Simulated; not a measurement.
System: LaAlH$_{6}$.

Space group R-3m. The cell comes from a database of computed structures, not from a measurement.

```yaml
crystal:
  lattice:
    - [6.51600, 0.00000, 0.00000]
    - [-3.25800, 5.64302, 0.00000]
    - [0.00000, 0.00000, 6.29139]
  atoms:
    - { symbol: La, position: [0.33333, 0.66667, 0.16667] }
    - { symbol: La, position: [0.00000, 0.00000, 0.50000] }
    - { symbol: La, position: [0.66667, 0.33333, 0.83333] }
    - { symbol: Al, position: [0.00000, 0.00000, 0.00000] }
    - { symbol: Al, position: [0.66667, 0.33333, 0.33333] }
    - { symbol: Al, position: [0.33333, 0.66667, 0.66667] }
    - { symbol: H, position: [0.76542, 0.88271, 0.17453] }
    - { symbol: H, position: [0.43208, 0.21604, 0.50787] }
    - { symbol: H, position: [0.09875, 0.54938, 0.84120] }
    - { symbol: H, position: [0.11729, 0.88271, 0.17453] }
    - { symbol: H, position: [0.78396, 0.21604, 0.50787] }
    - { symbol: H, position: [0.45062, 0.54938, 0.84120] }
    - { symbol: H, position: [0.11729, 0.23458, 0.17453] }
    - { symbol: H, position: [0.78396, 0.56792, 0.50787] }
    - { symbol: H, position: [0.45062, 0.90125, 0.84120] }
    - { symbol: H, position: [0.90125, 0.45062, 0.15880] }
    - { symbol: H, position: [0.56792, 0.78396, 0.49213] }
    - { symbol: H, position: [0.23458, 0.11729, 0.82547] }
    - { symbol: H, position: [0.54938, 0.45062, 0.15880] }
    - { symbol: H, position: [0.21604, 0.78396, 0.49213] }
    - { symbol: H, position: [0.88271, 0.11729, 0.82547] }
    - { symbol: H, position: [0.54938, 0.09875, 0.15880] }
    - { symbol: H, position: [0.21604, 0.43208, 0.49213] }
    - { symbol: H, position: [0.88271, 0.76542, 0.82547] }
```

Theory: DFT r2SCAN, scalar-relativistic, plane waves, PAW.

Q: Which states lie at the band edges, or at the Fermi level if it is a metal?

A: It is gapped, with a Kohn–Sham gap of 3.0 eV on the k-point mesh.
- The top of the valence band: H 1s (75 %) and La 5d (15 %) by Löwdin projection on a minimal orbital set; in space H about 85 %, La about 15 % and Al little.
- The bottom of the conduction band: La 5d (55 %) and La 4f (30 %) (semilocal functionals place f levels too near the Fermi level) by Löwdin projection on a minimal orbital set; in space La about 55 %, H about 45 % and Al little. The two measures disagree here: the projection uses a minimal set of atomic orbitals, while the spatial cells share out diffuse density by volume.

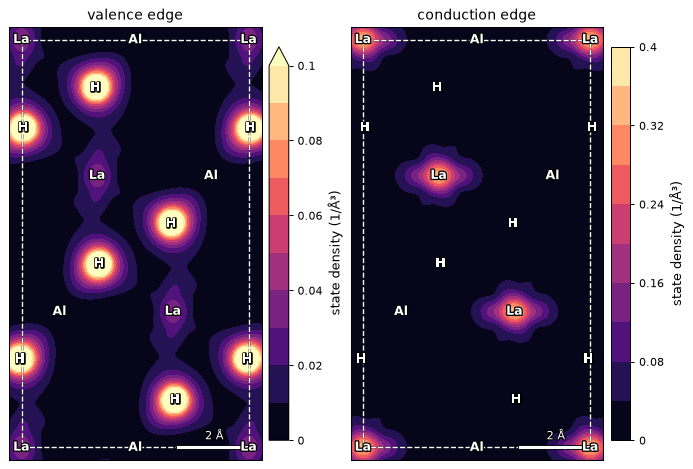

Computed densities of these states (windows −0.6 to 0.0 eV and +3.0 to +3.6 eV about the valence-band maximum) on the (110) plane of the conventional cell.

In a PAW calculation such maps are meaningful between the atoms, not at the nuclei.

Time and hardware: of two timed runs behind this (inputs of 8 atoms), the shorter took 14 s of wall time and the longer 50 s, on 2 threads of Arm Neoverse N1. Launch command: `dft run input.yaml --threads 2 --pin off --max-ram 4096MiB --backend cpu --events-out ev --progress --plain --runs-dir out`. The hosts were shared with other jobs. The program was a development build.
